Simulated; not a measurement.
VCl$_{2}$O

Input file:

```
crystal:
  lattice:
    - [-1.758944, 1.82108, 6.544549]
    - [1.758944, -1.82108, 6.544549]
    - [1.758944, 1.82108, -6.544549]
  atoms:
    - { symbol: V, position: [0.5, 0.0, 0.5], spin: 2.0 }
    - { symbol: Cl, position: [0.627182, 0.627182, 0.0] }
    - { symbol: Cl, position: [0.372818, 0.372818, 0.0] }
    - { symbol: O, position: [0.0, 0.0, 0.0] }
magnetization:
  spin_polarized: true
kpoints:
  mp_grid: { grid: [8, 8, 8] }
scf:
  occupations: { method: fermi_dirac, width: 0.05 }
  lower_state_search: "off"
hamiltonian:
  xc: pbe
  pseudopotentials: { kind: paw }
output:
  forces: true
  stress: true
  eigenvalues: true
  populations: true
  dos: { projected: true, de: 0.1, e_range: [-8, 5] }
  write_density: true
  write_potential: true
  elf: true
  volumetric_format: npy
```

Run with:

```sh
dft run input.yaml --threads 2 --pin off --max-ram 6144MiB --backend cpu --events-out ev --progress --plain --runs-dir out
```

Below, planes, directions and counts refer to the conventional cell (a = 3.52 Å, b = 3.64 Å, c = 13.09 Å, α = 90.00°, β = 90.00°, γ = 90.00°).

Space group Immm; a structure from a database of computed crystals, not necessarily the ambient phase; computed pressure about −2 GPa in this cell; spin-polarised.

The calculation used an electronic-structure code, DFT, PBE, PAW with the program's default frozen-core files, scalar-relativistic.

Core electrons are frozen (PAW), and the valence fields are smoothed inside the atomic spheres.

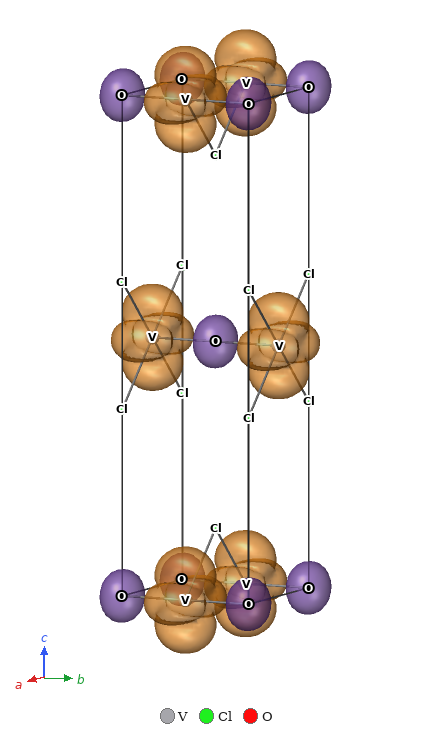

Figure 1. Isosurfaces of the spin density (up minus down) at +0.03 (orange) and −0.03 e/Å³ (purple), seen at an oblique angle. Sticks mark near contacts.

Q: Describe the spin distribution.

A: The spin density sits on V: +0.8 μB (×2) in one cell of 8 atoms, with smaller moments on other sites: O (up to −0.11 μB): parallel moments on the main sites in this solution. The cell of the calculation (4 atoms) carries 1.0 μB of net spin moment.

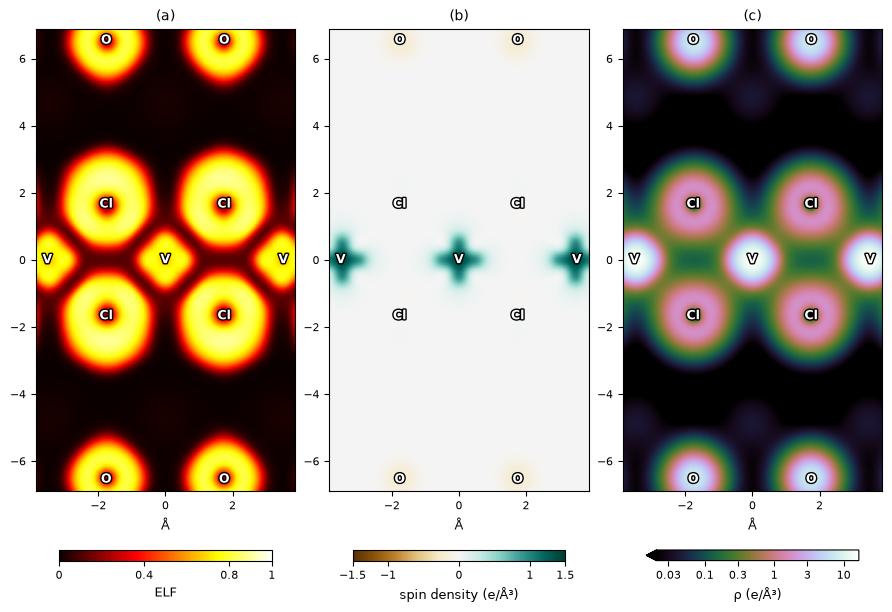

Figure 2. (a) ELF; (b) spin density; (c) valence electron density on the (010) plane of the conventional cell.

Q: Read the bonding off the picture.

A:
- The plane passes through V, Cl and O nuclei.
- V–Cl (2.42 Å): ρ is about 0.44 e/Å³ halfway; the ELF peaks at about 0.85 in the valence shell of Cl, 0.8 Å from its nucleus, and is about 0.45 at the midpoint.
- Between the atoms the lowest density in this plane is 0.005 e/Å³.
- The features right at V lie inside the PAW spheres, where the map follows smoothed inner orbitals and isn't to be read closely.

Q: Does the calculation make it a metal, or give it a gap?

A: It has no gap at the Fermi level in this calculation; for some compounds with open d or f shells that is a failure of the functional, or of the magnetic order tried, and not a property.

Run time: a run of the calculation behind this (4 atoms in its input) took 9.8 s of wall time on 2 threads of Intel Xeon 6975P-C (Granite Rapids), with a peak memory of 0.59 GiB. The host was shared, and the program was a development build.
